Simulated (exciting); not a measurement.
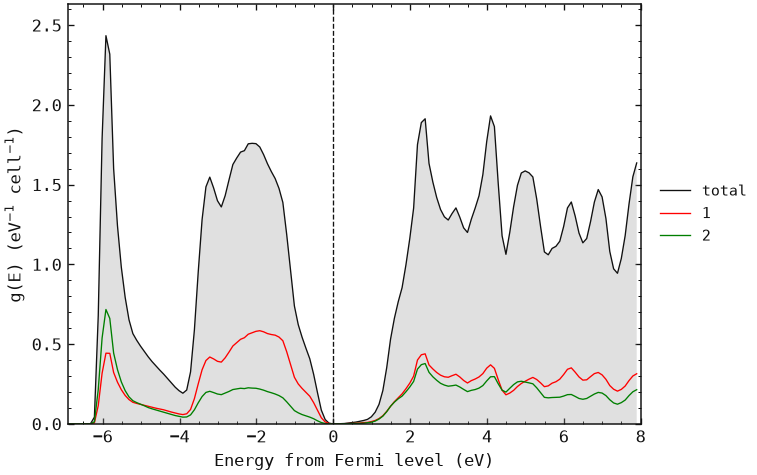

Density of states. Energies are counted from the Fermi level. The partial curves are projected inside the muffin-tin spheres; the rest of the total lies in parts that aren't drawn and between the spheres.

Calculation on zincblende InP, space group F-43m (No. 216), 2 atoms in the primitive cell; cubic a = 5.861 Å.

Level of theory: LDA, all-electron LAPW+lo, shipped species files, valence relativity iora*, spin-orbit coupling, no magnetisation, 6×6×6 k mesh; code exciting.

Assign each number in the legend. The candidates: In, P.

1 is P; 2 is In.

Is there a gap at the Fermi level, and how wide?

There is a gap; over the k points computed it is 0.44 eV.

LDA, GGA and most meta-GGA functionals understate gaps.

The LDA band structure with spin-orbit coupling behind this (2 atoms in its input) needed 2.8 min of wall time on one thread of Arm Neoverse V1. The command was `OMP_NUM_THREADS=1 exciting_smp`. The host was shared, so the time is rough.
